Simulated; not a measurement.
Input

```
crystal:
  lattice:
    - [0.0, 3.2194274792, 3.1176935709]
    - [3.2194274792, 0.0, 3.1176935709]
    - [3.2194274792, 3.2194274792, 0.0]
  atoms:
    - { symbol: Pb, position: [0.0, 0.0, 0.0] }
    - { symbol: Se, position: [0.5, 0.5, 0.5] }
basis:
  ecutwfc: 420
kpoints:
  mp_grid: { grid: [10, 10, 10] }
hamiltonian:
  xc: pbe
  dispersion: d3bj
scf:
  occupations: { method: gaussian, width: 0.03 }
output:
  forces: true
  stress: true
  eigenvalues: true
  write_density: true
  write_potential: true
  elf: true
  volumetric_format: npy
```

Launched as:

```sh
dft run input.yaml --threads 1 --pin off --max-ram 2048MiB --backend cpu --events-out ev --progress --plain --runs-dir out
```

Below, planes, directions and counts refer to the conventional cell (a = 4.55 Å, b = 4.55 Å, c = 6.24 Å, α = 90.00°, β = 90.00°, γ = 90.00°).

Space group I4/mmm; computed pressure about −2 GPa in this cell.

Theory: DFT PBE+D3(BJ), scalar-relativistic, plane waves, PAW.

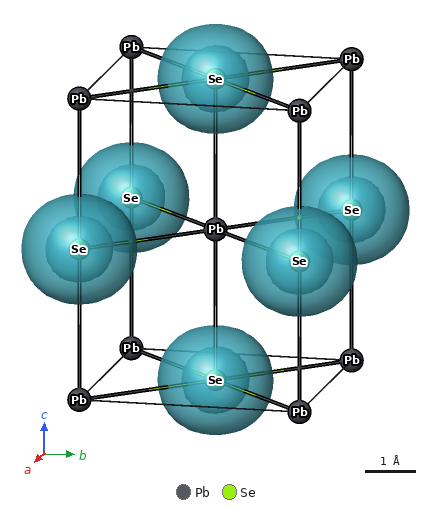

PbSe. Isosurface of the electron localisation function at 0.75 (cyan), seen slightly off an axis. Core shells and regions of very low density are left out. Sticks mark near contacts.

Core electrons are frozen (PAW), and the valence fields are smoothed inside the atomic spheres.

Q: What do the ELF domains correspond to?

A: The ELF exceeds this value in two regions wrapped around Se (the valence shell of each), counted in one cell of 4 atoms. Any copies at cell faces, edges or corners count once.

Values along some short contacts:
Pb–Se (3.12 Å): the ELF is about 0.30 at the midpoint. Pb–Se (3.22 Å): the ELF is about 0.25 at the midpoint.

Run time: the PBE+D3(BJ) single point behind this (2 atoms in its input) took 4.8 s of wall time on one thread of Intel Xeon Platinum 8559C (Emerald Rapids). The host was shared, and the program was a development build.
